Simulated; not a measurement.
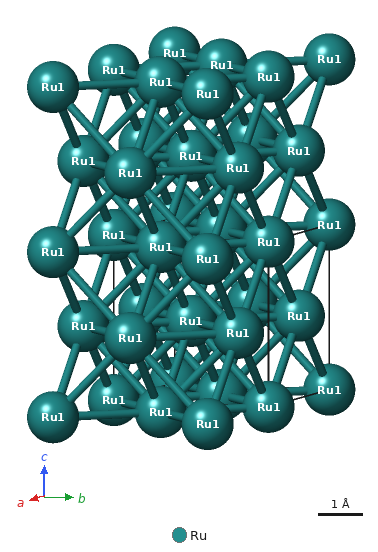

Reference structure: a symmetric starting cell of Ru. The picture is a ball-and-stick view of the conventional cell (4 times the calculation's cell), repeated 2 × 1 × 2 with one cell outlined, seen slightly off an axis. Lengths and directions refer to the drawn axes.

Level of theory: DFT PBEsol, scalar-relativistic, plane waves, PAW. (plane-wave cutoff 420 eV; k-point mesh 16 × 16 × 16; occupations gaussian; smearing width 0.1 eV; no spin polarisation)

Now this is done to it. The cell is strained by +3.6 % along a and −5.4 % across it (volume −7.3 %), the atoms keeping their fractional coordinates. No relaxation follows. The starting cell wasn't computed here and needn't be at equilibrium, so pressure and forces aren't due to the change alone.

Input
```yaml
crystal:
  lattice:
    - [0.0, 1.81176235, 1.81176235]
    - [1.98411235, 0.0, 1.81176235]
    - [1.98411235, 1.81176235, 0.0]
  atoms:
    - { symbol: Ru, position: [0.0, 0.0, 0.0] }
basis:
  ecutwfc: 420
kpoints:
  mp_grid: { grid: [16, 16, 16] }
hamiltonian:
  xc: pbesol
scf:
  occupations: { method: gaussian, width: 0.1 }
output:
  forces: true
  stress: true
  eigenvalues: true
```

Command:
```bash
dft run input.yaml --threads 1 --pin off --max-ram 1331MiB --backend cpu --events-out ev --progress --plain --runs-dir out
```

Predict the response.

Among the bonded contacts that change: Ru–Ru 2.708 → 2.562 to 2.687 Å. The space group (tolerance 0.01 Å) goes from Fm-3m (No. 225) to I4/mmm (No. 139). The pressure is 11.2 GPa (not all of it need come from the change, since the unchanged cell can be under pressure at this level too). The principal stresses (compression positive) are −8.6 GPa along a and 21.0 GPa across it. All forces vanish by symmetry.

Drawn alike, the variant:

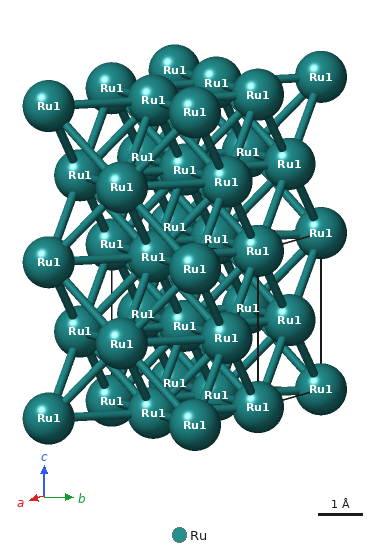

The PBEsol single point behind this needed 7.8 s of wall time on one thread (processor not recorded). The program was a development build.
